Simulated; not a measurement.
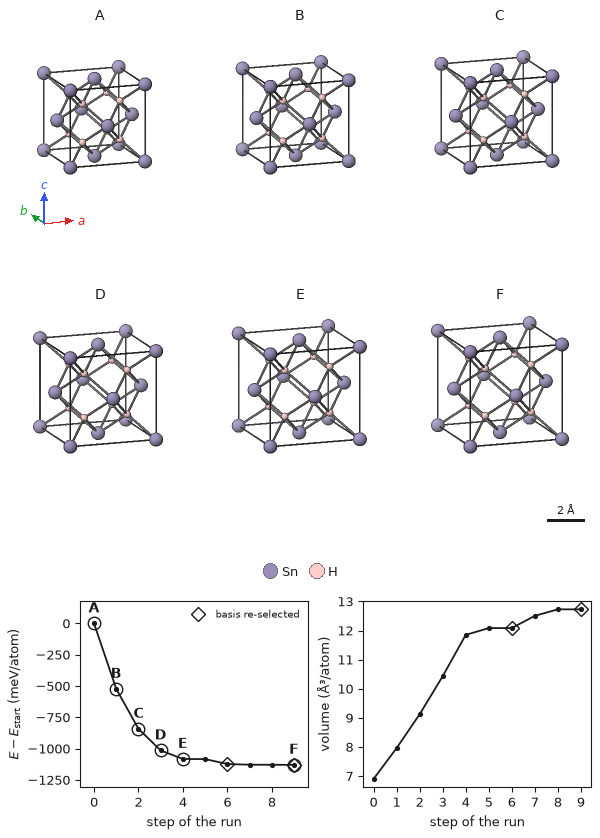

Frames of a relaxation of a crystal of SnH2 (a generated structure, set up in Fm-3m) (coarse preliminary run), marked on the history of the run. The picture is a ball-and-stick view of the conventional cell (4 times the calculation's cell), seen slightly off an axis. Lengths and directions refer to the drawn axes.

Case: Zr → Sn on all its sites, cell and atoms relaxed.

Level of theory: DFT PBE, scalar-relativistic, plane waves, PAW. Settings: plane-wave cutoff 420 eV; k-point mesh 8 × 8 × 8; occupations gaussian; smearing width 0.1 eV; no spin polarisation; cell and atoms relaxed; force threshold 0.05 eV/Å; at most 60 steps.

**What happens along the run?**

The energy falls by 1129 meV per atom in 7 accepted moves (9 points after the start). All forces vanish by symmetry, so only the cell relaxes. The pressure goes from 104.26 to 0.09 GPa. The SCF was repeated twice at an unchanged geometry on a basis and grid sized afresh for the cell, which shifted the energy by 39.4 meV per atom at most. No atom moves by more than 0.005 Å relative to the cell. The volume changes by +84.5 %, with a = b = c 4.359 → 5.346 Å (+22.6 %). Some distances before and after: H–Sn 1.887 → 2.315 Å. The space group stays Fm-3m (No. 225). Energy changes below include the shifts from bases selected anew. From step 0 to 1: volume +15.3 %, energy −523 meV per atom. From step 1 to 2: volume +14.6 %, energy −319 meV per atom. From step 2 to 3: volume +14.3 %, energy −173 meV per atom. From step 3 to 4: volume +13.6 %, energy −68.1 meV per atom. From step 4 to 9: volume +7.4 %, energy −46.7 meV per atom.

| step | E − E(0), meV/atom | pressure, GPa | volume, Å³/atom | note |
| --- | --- | --- | --- | --- |
| 0 | 0.00 | 104.26 | 6.902 |  |
| 1 | -522.73 | 59.80 | 7.961 |  |
| 2 | -841.35 | 31.17 | 9.123 |  |
| 3 | -1014.01 | 13.95 | 10.428 |  |
| 4 | -1082.12 | 1.74 | 11.851 |  |
| 5 | -1082.90 | -0.16 | 12.086 |  |
| 6 | -1122.31 | 3.30 | 12.086 | same geometry, new basis |
| 7 | -1127.67 | 1.11 | 12.507 |  |
| 8 | -1128.29 | 0.11 | 12.730 |  |
| 9 | -1128.79 | 0.09 | 12.730 | same geometry, new basis |

The PBE cell relaxation behind this (3 atoms in its input) needed 5 s on one thread (processor not recorded). Command: `dft run input.yaml --threads 1 --pin off --max-ram 1331MiB --backend cpu --events-out ev --progress --plain --runs-dir out`. The program was a development build.
